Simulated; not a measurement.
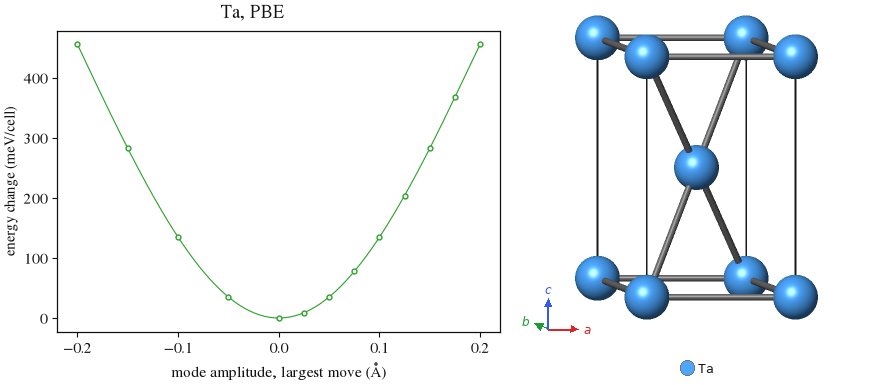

The picture above shows the energy change against mode amplitude for Ta, space group Im-3m (No. 229). The cell is drawn beside the plot.

The given structure:
```yaml
crystal:
  lattice:
    - [-1.65128, 1.65128, 1.65128]
    - [1.65128, -1.65128, 1.65128]
    - [3.30256, 3.30256, 0.00000]
  atoms:
    - { symbol: Ta, position: [0.00000, 0.00000, 0.00000] }
    - { symbol: Ta, position: [0.50000, 0.50000, 0.50000] }
```

Displacement pattern for amplitude 1 (x, y, z for each atom, in the order of the cell):
| atom | x | y | z |
| --- | --- | --- | --- |
| Ta1 | 0.00 | 0.00 | −1.00 |
| Ta2 | 0.00 | 0.00 | 1.00 |

Method: a normal mode of the cell frozen into a crystal at growing amplitude, by plane-wave density functional theory with PAW datasets, free energies less that of the undisturbed cell; scalar-relativistic. Level: PBE, no spin polarisation.

wave cutoff 420 eV; k mesh 18×18×10; occupations Gaussian; smearing width 0.15 eV; k shift (0, 0, 0) (mesh steps); start as given.

The points at mode amplitude −0.15, −0.05, 0.1 and 0.2 follow from computed ones by symmetry.

Is the starting structure at a minimum along this coordinate?

Answer. Yes: the energy rises on both sides of the starting structure, which is therefore a minimum along this path.

What does the calculation give for the harmonic force constant k (E = k x²/2 near the start)?

Answer. 28.5 eV/Å².

Limits of the calculation: reference crystal is not relaxed.

The computed values:

| mode amplitude, largest move (Å) | energy change (meV/cell) |
| --- | --- |
| −0.200 | 455.6 |
| −0.150 | 282.5 |
| −0.100 | 134.6 |
| −0.050 | 35.0 |
| 0.000 | 0.0 |
| 0.025 | 8.8 |
| 0.050 | 35.0 |
| 0.075 | 77.5 |
| 0.100 | 134.6 |
| 0.125 | 203.9 |
| 0.150 | 282.5 |
| 0.175 | 367.7 |
| 0.200 | 455.6 |

Run times: 9 of the runs behind this (PBE single point; inputs of 2 atoms) needed 7.2 to 7.8 s of wall time each (median 7.5 s), on 2 threads of Arm Neoverse V1. Launch command: `dft run input.yaml --threads 2 --pin off --max-ram 5120MiB --backend cpu --events-out ev --progress --plain --runs-dir out`. The hosts were shared, so the times are rough. The program was a development build.
